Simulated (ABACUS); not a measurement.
**Ti: single-point calculation at one volume of an equation of state (part 2 of 2)**

Continued. System: Ti (P6/mmm, 3 atoms in the cell). Method: Kohn-Sham DFT of a periodic cell, PBE, PseudoDojo NC SR 0.4.1 PBE standard, no spin polarisation (ABACUS 3.10.1); cutoff 1142.88 eV, 7×7×9 k-mesh, fermi-dirac of 0.05 eV. The structure derives from a Materials Project entry. It belongs to a series of runs on one base structure; here: volume scaled by 0.98.

Geometry of the input (Å; fractional positions):
```
4.5367  0.0000  0.0000
-2.2684  3.9289  0.0000
0.0000  0.0000  2.8073
Ti 0.6667  0.3333  0.5000
Ti 0.3333  0.6667  0.5000
Ti 0.0000  0.0000  0.0000
```

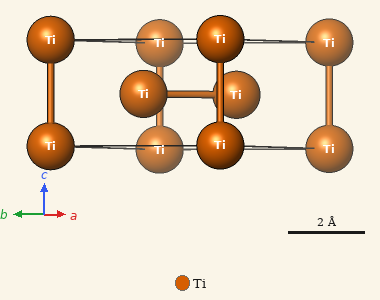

*The structure as given in the input (ball-and-stick view of the cell of the calculation, seen at an oblique angle).*

## What the program printed, continued
```
----------------------------------------------------------
 E_KohnSham     -356.1314519181      -4845.4169830991
 E_Harris       -356.1987315730      -4846.3323697647
 E_Fermi        1.0252819361         13.9496763874
----------------------------------------------------------

 PW ALGORITHM --------------- ION=   1  ELEC=   6--------------------------------

 Density error is 0.00270840423019
                          Error Threshold = 5.89594120441e-06
----------------------------------------------------------
     Energy           Rydberg                 eV
----------------------------------------------------------
 E_KohnSham     -356.1324382104      -4845.4304022941
 E_Harris       -356.1616186133      -4845.8274220433
 E_Fermi        1.0245315229         13.9394664921
----------------------------------------------------------

 PW ALGORITHM --------------- ION=   1  ELEC=   7--------------------------------

 Density error is 0.000673395755402
                          Error Threshold = 5.89594120441e-06
----------------------------------------------------------
     Energy           Rydberg                 eV
----------------------------------------------------------
 E_KohnSham     -356.1324572375      -4845.4306611715
 E_Harris       -356.1431396941      -4845.5760034491
 E_Fermi        1.0245020619         13.9390656551
----------------------------------------------------------

 PW ALGORITHM --------------- ION=   1  ELEC=   8--------------------------------

 Density error is 0.000279005664565
                          Error Threshold = 1.87054376501e-06
----------------------------------------------------------
     Energy           Rydberg                 eV
----------------------------------------------------------
 E_KohnSham     -356.1324373277      -4845.4303902840
 E_Harris       -356.1355411556      -4845.4726200290
 E_Fermi        1.0244892032         13.9388907027
----------------------------------------------------------

 PW ALGORITHM --------------- ION=   1  ELEC=   9--------------------------------

 Density error is 8.78536555581e-05
                          Error Threshold = 7.75015734902e-07
----------------------------------------------------------
     Energy           Rydberg                 eV
----------------------------------------------------------
 E_KohnSham     -356.1324963040      -4845.4311926979
 E_Harris       -356.1272935822      -4845.3604060373
 E_Fermi        1.0245083050         13.9391505958
----------------------------------------------------------

 PW ALGORITHM --------------- ION=   1  ELEC=  10--------------------------------

 Density error is 3.15749428488e-05
                          Error Threshold = 2.44037932106e-07
----------------------------------------------------------
     Energy           Rydberg                 eV
----------------------------------------------------------
 E_KohnSham     -356.1324958891      -4845.4311870539
 E_Harris       -356.1295845316      -4845.3915760026
 E_Fermi        1.0245182872         13.9392864112
----------------------------------------------------------

 PW ALGORITHM --------------- ION=   1  ELEC=  11--------------------------------

 Density error is 9.2756389429e-06
                          Error Threshold = 8.770817458e-08
----------------------------------------------------------
     Energy           Rydberg                 eV
----------------------------------------------------------
 E_KohnSham     -356.1324961342      -4845.4311903878
 E_Harris       -356.1310092391      -4845.4109601422
 E_Fermi        1.0245240728         13.9393651286
----------------------------------------------------------

 PW ALGORITHM --------------- ION=   1  ELEC=  12--------------------------------

 Density error is 3.50633105677e-07
                          Error Threshold = 2.57656637303e-08
----------------------------------------------------------
     Energy           Rydberg                 eV
----------------------------------------------------------
 E_KohnSham     -356.1324979320      -4845.4312148486
 E_Harris       -356.1322995761      -4845.4285160782
 E_Fermi        1.0245270059         13.9394050346
----------------------------------------------------------

 PW ALGORITHM --------------- ION=   1  ELEC=  13--------------------------------

 Density error is 1.4373958689e-08
                          Error Threshold = 9.73980849101e-10
----------------------------------------------------------
     Energy           Rydberg                 eV
----------------------------------------------------------
 E_KohnSham     -356.1324980260      -4845.4312161276
 E_Harris       -356.1325048273      -4845.4313086632
 E_Fermi        1.0245289948         13.9394320959
----------------------------------------------------------

 PW ALGORITHM --------------- ION=   1  ELEC=  14--------------------------------

 Density error is 1.21299221993e-08
                          Error Threshold = 3.99276630249e-11
----------------------------------------------------------
     Energy           Rydberg                 eV
----------------------------------------------------------
 E_KohnSham     -356.1324980335      -4845.4312162296
 E_Harris       -356.1323716358      -4845.4294964999
 E_Fermi        1.0245289458         13.9394314288
----------------------------------------------------------

 PW ALGORITHM --------------- ION=   1  ELEC=  15--------------------------------

 Density error is 6.22658639393e-09
                          Error Threshold = 3.36942283313e-11
----------------------------------------------------------
     Energy           Rydberg                 eV
----------------------------------------------------------
 E_KohnSham     -356.1324980277      -4845.4312161509
 E_KS(sigma->0) -356.1316961474      -4845.4203060090
 E_Harris       -356.1324776624      -4845.4309390658
 E_band         -32.9746396439       -448.6429886542
 E_one_elec     -117.0539296987      -1592.6004171936
 E_Hartree      71.3334936236        970.5419715276
 E_xc           -52.4546495111       -713.6821199435
 E_Ewald        -257.9558086809      -3509.6688302576
 E_entropy(-TS) -0.0016037607        -0.0218202839
 E_descf        0.0000000000         0.0000000000
 E_exx          0.0000000000         0.0000000000
 E_Fermi        1.0245298024         13.9394430828
----------------------------------------------------------

 charge density convergence is achieved
 final etot is -4845.4312162 eV
 EFERMI = 13.939443083 eV

 STATE ENERGY(eV) AND OCCUPATIONS    NSPIN == 1
 1/10 kpoint (Cartesian) = 0.0000 0.0000 0.0000 (4419 pws)
       1       -42.8615     0.00453515
       2       -42.6075     0.00453515
       3       -42.4289     0.00453515
       4       -19.2040     0.00453515
       5       -19.2040     0.00453515
       6       -19.1183     0.00453515
       7       -19.1183     0.00453515
       8       -18.7973     0.00453515
       9       -18.5895     0.00453515
      10       -18.5039     0.00453515
      11       -18.4743     0.00453515
      12       -18.4743     0.00453515
      13        7.80060     0.00453515
      14        11.9277     0.00453515
      15        13.2252     0.00453514
      16        13.2252     0.00453514
      17        13.3147     0.00453513
      18        13.3147     0.00453513
      19        13.9282     0.00252141
      20        14.6484    3.15234e-09
      21        15.2732    1.17841e-14
      22        15.2732    1.17841e-14

 2/10 kpoint (Cartesian) = -0.031489 0.018180 0.0000 (4403 pws)
       1       -42.8580      0.0272109
       2       -42.6025      0.0272109
       3       -42.4377      0.0272109
       4       -19.2706      0.0272109
       5       -19.2499      0.0272109
       6       -19.0500      0.0272109
       7       -19.0307      0.0272109
       8       -18.7901      0.0272109
       9       -18.5911      0.0272109
      10       -18.5178      0.0272109
      11       -18.5097      0.0272109
      12       -18.4750      0.0272109
      13        8.04237      0.0272109
      14        11.9240      0.0272109
      15        12.6632      0.0272109
      16        13.0742      0.0272109
      17        13.1447      0.0272109
      18        13.7174      0.0268940
      19        14.1458    0.000431695
      20        14.6760    1.08852e-08
      21        15.1060    2.00360e-12
      22        15.4553    1.85255e-15

 3/10 kpoint (Cartesian) = -0.062978 0.036360 0.0000 (4398 pws)
       1       -42.8505      0.0272109
       2       -42.5872      0.0272109
       3       -42.4613      0.0272109
       4       -19.3467      0.0272109
       5       -19.2507      0.0272109
       6       -18.9698      0.0272109
       7       -18.9422      0.0272109
       8       -18.7730      0.0272109
       9       -18.6094      0.0272109
      10       -18.5935      0.0272109
      11       -18.5250      0.0272109
      12       -18.4768      0.0272109
      13        8.72779      0.0272109
      14        11.6000      0.0272109
      15        11.9854      0.0272109
      16        12.9426      0.0272109
      17        13.1465      0.0272109
      18        14.1414    0.000471245
      19        14.3014    1.95116e-05
      20        14.6279    2.85000e-08
      21        14.7205    4.47150e-09
      22        15.1771    4.84173e-13

 4/10 kpoint (Cartesian) = -0.094467 0.054541 0.0000 (4386 pws)
       1       -42.8448      0.0272109
       2       -42.5663      0.0272109
       3       -42.4885      0.0272109
       4       -19.3897      0.0272109
       5       -19.1909      0.0272109
       6       -18.9650      0.0272109
       7       -18.9234      0.0272109
       8       -18.7581      0.0272109
       9       -18.6493      0.0272109
      10       -18.5927      0.0272109
      11       -18.5411      0.0272109
      12       -18.4785      0.0272109
      13        9.73695      0.0272109
      14        10.8724      0.0272109
      15        11.3261      0.0272109
      16        13.3057      0.0272108
      17        13.4185      0.0272101
      18        13.7955      0.0257627
      19        14.1132    0.000817145
      20        14.5174    2.59946e-07
      21        15.0094    1.38546e-11
      22        15.0232    1.05040e-11

 5/10 kpoint (Cartesian) = -0.031489 0.054541 0.0000 (4395 pws)
       1       -42.8526      0.0272109
       2       -42.5921      0.0272109
       3       -42.4541      0.0272109
       4       -19.2985      0.0272109
       5       -19.2901      0.0272109
       6       -19.0048      0.0272109
       7       -18.9386      0.0272109
       8       -18.7779      0.0272109
       9       -18.5928      0.0272109
      10       -18.5900      0.0272109
      11       -18.5205      0.0272109
      12       -18.4732      0.0272109
      13        8.50470      0.0272109
      14        11.7392      0.0272109
      15        12.1538      0.0272109
      16        12.8269      0.0272109
      17        13.5164      0.0272051
      18        13.7064      0.0269560
      19        14.3968    2.89849e-06
      20        14.6054    4.46942e-08
      21        14.8026    8.65719e-10
      22        15.3591    1.26989e-14

 6/10 kpoint (Cartesian) = -0.062978 0.072721 0.0000 (4386 pws)
       1       -42.8462      0.0544218
       2       -42.5716      0.0544218
       3       -42.4816      0.0544218
       4       -19.3421      0.0544218
       5       -19.2512      0.0544218
       6       -19.0135      0.0544218
       7       -18.8585      0.0544218
       8       -18.7619      0.0544218
       9       -18.6628      0.0544218
      10       -18.5914      0.0544218
      11       -18.5384      0.0544218
      12       -18.4684      0.0544218
      13        9.34099      0.0544218
      14        11.2347      0.0544218
      15        11.5078      0.0544218
      16        13.1295      0.0544218
      17        13.4794      0.0544163
      18        13.9826      0.0161375
      19        14.3034    3.74910e-05
      20        14.4360    2.64564e-06
      21        14.6254    5.99129e-08
      22        15.1735    1.04012e-12

[... levels at 4 further k points ...]

------------------------------------------------------------------------------------------
 TOTAL-FORCE (eV/Angstrom)
------------------------------------------------------------------------------------------
                       Ti1         0.0000000000         0.0000000000         0.0000000000
                       Ti2         0.0000000000         0.0000000000         0.0000000000
                       Ti3         0.0000000000         0.0000000000         0.0000000000
------------------------------------------------------------------------------------------

----------------------------------------------------------------
 TOTAL-STRESS (KBAR)
----------------------------------------------------------------
        33.5254650111         0.0000000000         0.0000000000
         0.0000000000        33.5254650116         0.0000000000
         0.0000000000         0.0000000000        33.0021654575
----------------------------------------------------------------
 TOTAL-PRESSURE: 33.351032 KBAR

 --------------------------------------------
 !FINAL_ETOT_IS -4845.4312161509296857 eV
 --------------------------------------------
```

## Standard output
```
ABACUS v3.10.1

               Atomic-orbital Based Ab-initio Computation at UStc

%%%%%%%%%%%%%%%%%%%%%%%%%%%%%%%%%%%%%%%%%%%%%%%%%%%%%%%%%%%%%%%%%%%%%%%%%%%%%%%%%%%%%%%%%%%%%%%%%%%%%%%%%
 Warning: the number of valence electrons in pseudopotential > 4 for Ti: [Ar] 3d2 4s2
 Pseudopotentials with additional electrons can yield (more) accurate outcomes, but may be less efficient.
 If you're confident that your chosen pseudopotential is appropriate, you can safely ignore this warning.
%%%%%%%%%%%%%%%%%%%%%%%%%%%%%%%%%%%%%%%%%%%%%%%%%%%%%%%%%%%%%%%%%%%%%%%%%%%%%%%%%%%%%%%%%%%%%%%%%%%%%%%%%

 UNIFORM GRID DIM        : 54 * 54 * 32
 UNIFORM GRID DIM(BIG)   : 54 * 54 * 32
 ---------------------------------------------------------
 Self-consistent calculations for electrons
 ---------------------------------------------------------
 SPIN    KPOINTS         PROCESSORS  THREADS
 1       40              4           4
 ---------------------------------------------------------
 Use plane wave basis
 ---------------------------------------------------------
 ELEMENT NATOM       XC
 Ti      3
 ---------------------------------------------------------
 Initial plane wave basis and FFT box
 ---------------------------------------------------------
 -------------------------------------------
 SELF-CONSISTENT :
 -------------------------------------------
 START CHARGE      : atomic
 ITER       ETOT/eV          EDIFF/eV         DRHO
 DA1     -4.84460933e+03   0.00000000e+00   1.5638e-01
 DA2     -4.84189418e+03   2.71515557e+00   2.0375e+00
 DA3     -4.84504310e+03  -3.14892512e+00   5.6143e-01
 DA4     -4.84538189e+03  -3.38782203e-01   3.2863e-02
 DA5     -4.84541698e+03  -3.50968232e-02   2.1225e-03
 DA6     -4.84543040e+03  -1.34191949e-02   2.7084e-03
 DA7     -4.84543066e+03  -2.58877413e-04   6.7340e-04
 DA8     -4.84543039e+03   2.70887512e-04   2.7901e-04
 DA9     -4.84543119e+03  -8.02413987e-04   8.7854e-05
 DA10    -4.84543119e+03   5.64400411e-06   3.1575e-05
 DA11    -4.84543119e+03  -3.33383717e-06   9.2756e-06
 DA12    -4.84543121e+03  -2.44608605e-05   3.5063e-07
 DA13    -4.84543122e+03  -1.27892363e-06   1.4374e-08
 DA14    -4.84543122e+03  -1.02037015e-07   1.2130e-08
 DA15    -4.84543122e+03   7.86719976e-08   6.2266e-09
----------------------------------------------------------------
 TOTAL-STRESS (KBAR)
----------------------------------------------------------------
        33.5254650111         0.0000000000         0.0000000000
         0.0000000000        33.5254650116         0.0000000000
         0.0000000000         0.0000000000        33.0021654575
----------------------------------------------------------------
 TOTAL-PRESSURE: 33.351032 KBAR
```

## Key numbers

```tsv
quantity	value
outcome	converged
space group (tolerance 0.01 Å)	P6/mmm (191)
electrons treated	36
free energy	−4845.4312 eV
Fermi energy	13.939 eV
gap on the k-point mesh	none (metallic)
pressure	3.34 GPa
largest force (length of the vector)	under 0.001 eV/Å
hardware	4 threads of Intel Xeon @ 2.90GHz (Ice Lake), 192 GiB of memory available, shared host
```
